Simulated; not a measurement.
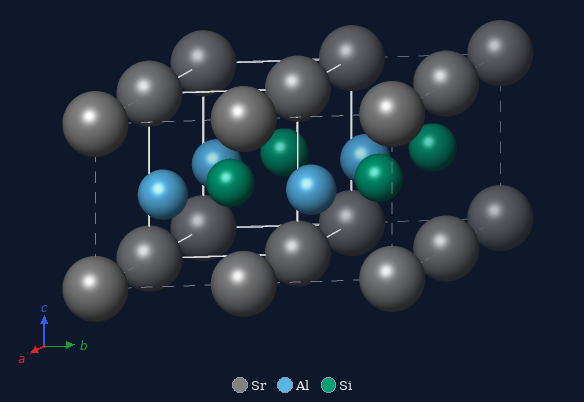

Shown here is a spheres-only view of the crystal, taken slightly off an axis. A block of 2×2×1 cells is shown, with one conventional unit cell in solid outline. Cell: a = 4.250 Å, b = 4.250 Å, c = 4.779 Å, α = 90.00°, β = 90.00°, γ = 120.00°.

- The solid is SrAlSi.
- It belongs to space group P-6m2 (No. 187) and has a primitive hexagonal lattice.
- Content of the cell: 1 Sr, 1 Al, 1 Si (Z = 1).
- The neighbours of Sr are six Al and six Si (about 3.4 Å to Al, 3.4 Å to Si). Around each Al lie six Sr and three Si (about 3.4 Å to Sr, 2.5 Å to Si). Si is linked to six Sr and three Al (about 3.4 Å to Sr, 2.5 Å to Al).

The structure was taken from a structure listed in the Materials Project. Earlier steps of the study may have refined or changed the cell and positions. The program was used for an electronic-structure calculation on it.

The PBE single point behind this (3 atoms in its input) took 12 s (wall time) on one thread (processor not recorded). The program was a development build.
